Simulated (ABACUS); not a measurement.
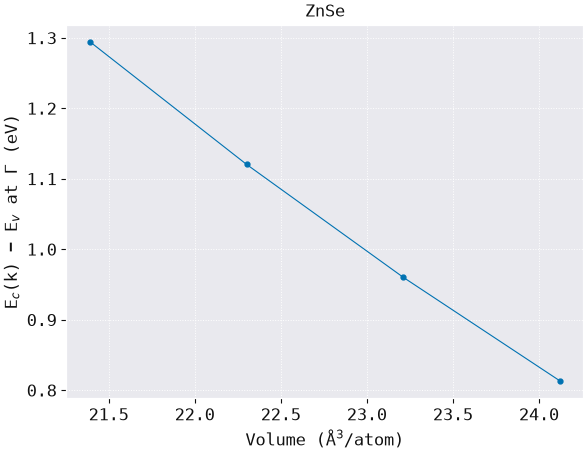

Lowest conduction level at Γ, counted from the valence-band top at Γ.

System: zincblende ZnSe, space group F-43m, 2 atoms in the primitive cell. The cell is scaled uniformly. Method: LDA, PseudoDojo NC SR 0.4.1 LDA stringent, DZP LCAO (the cutoffs set its grid) basis, no spin polarisation, no spin-orbit coupling, 7×7×7 k mesh, Fermi-Dirac smearing of 0.05 eV (ABACUS 3.10.1).

Q: How does this level move from 21.39 Å³/atom to 24.12 Å³/atom?

A: Γ falls by 0.48 eV.

Q: What is the deformation potential dE/d ln V?

A: A straight line against ln V has a slope of −4.0 eV at Γ.

The values:
| volume | Γ (eV) |
| --- | --- |
| 21.39 Å³/atom | 1.29 |
| 22.30 Å³/atom | 1.12 |
| 23.21 Å³/atom | 0.96 |
| 24.12 Å³/atom | 0.81 |

The atomic orbitals were generated for these runs and aren't a published set. The basis of atomic orbitals isn't converged, which shifts gaps and empty levels. Spin-orbit coupling is left out, which matters for Se. LDA, GGA and most meta-GGA functionals understate gaps.

Run times: 4 timed runs behind this (LDA equation of state; inputs of 2 atoms) took 13 to 20 s of wall time each, on 4 MPI ranks of Intel Xeon Platinum 8259CL (Skylake/Cascade Lake). The hosts were shared with other jobs.
